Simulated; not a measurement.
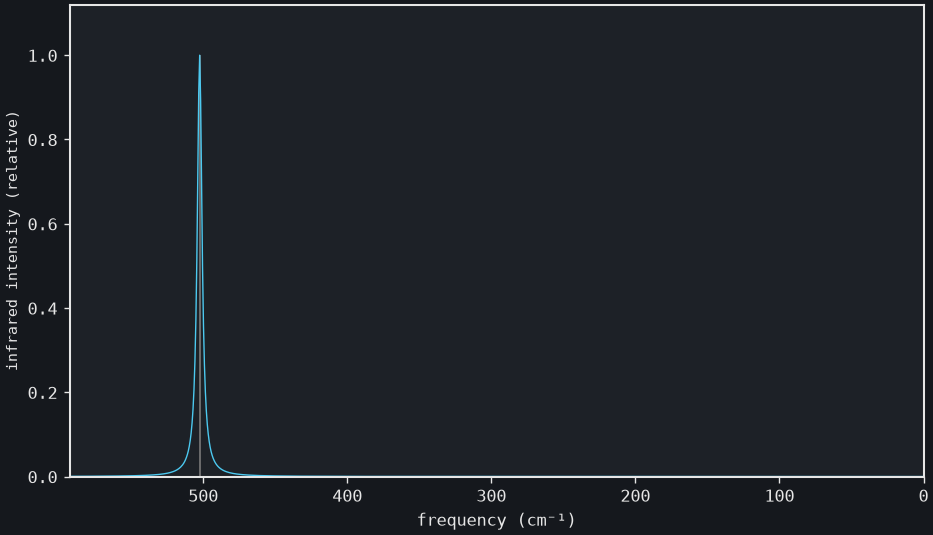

How it was computed, with an electronic-structure code: infrared-active and silent optical phonons at the zone centre of an insulator with atoms at rest in the given cell, intensity summed over the level, zero macroscopic field, imaginary frequencies are negative; PAW. Level: PBE, no spin polarisation.

wave cutoff 420 eV; k mesh 12×12×12; occupations fixed; pressure 0 GPa.

Starting cell:
```xyz
3
Lattice="1.5089 0.8711 5.7783 -1.5089 0.8711 5.7783 0.0000 -1.7423 5.7783" Properties=species:S:1:pos:R:3 pbc="T T T"
W     0.0000    0.0000    0.0000
N     0.0000    0.0000    4.7385
N     0.0000    0.0000   12.5965
```

**Figure.** Infrared spectrum of the zone-centre phonons for WN₂, space group R-3m (No. 166). Lines are broadened by Lorentzians of 4 cm⁻¹ full width; the spectrum is scaled to its strongest line. These are zero-field (TO) frequencies; inactive modes don't show. Modes with imaginary frequency are left out of the spectrum.

Two modes are imaginary, the softest at 338.7i cm⁻¹, so the structure is dynamically unstable. The strongest infrared line is at 502.5 cm⁻¹, the only infrared-active level among the modes of real frequency.

Limits of the calculation: a crossing between the sampled k points may be missed; response not fully shown to be converged on the k mesh.

Run time: the PBE phonon run behind this needed 15 min of wall time on one thread of Arm Neoverse V1, with a peak memory of 2.4 GiB. Launch command: `dft run input.yaml --threads 1 --pin off --max-ram 3072MiB --backend cpu --events-out ev --progress --plain --runs-dir out`. The host was shared with other jobs. The program was a development build.
